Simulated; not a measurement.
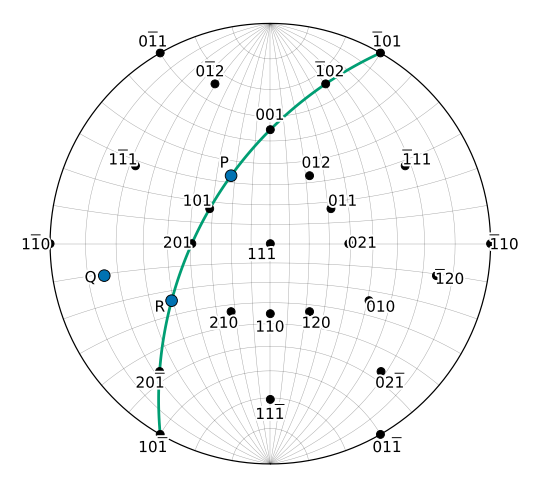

Stereographic projection of plane normals (upper hemisphere) centred on (1 1 1). Crystal: Ca3BiN, a calculation's input that goes back to an entry of the Crystallography Open Database (an earlier step may have relaxed or displaced it). Symmetry computed with spglib at a tolerance of 0.002 Å; standard conventional cell.

a = 4.888 Å, b = 4.888 Å, c = 4.888 Å, α = 90.00°, β = 90.00°, γ = 90.00°.

Question: Index the poles marked P, Q, R.

Answer: P is (1 0 2), 39.2° from the centre; Q is (2 −1 0), 75.0° from the centre; R is (1 0 0), 54.7° from the centre.

Question: Which zone does the coloured great circle trace?

Answer: The zone [0 1 0]: its poles satisfy k = 0.

Question: What is the angle between the normals of (−1 0 1) and (2 0 1), and what are their d_hkl = 1/|g|?

Answer: 108.4°; d = 3.457 Å and 2.186 Å.

Time and hardware: the PBEsol single point behind this (5 atoms in its input) needed 9.3 s on one thread (processor not recorded). The program was a development build.
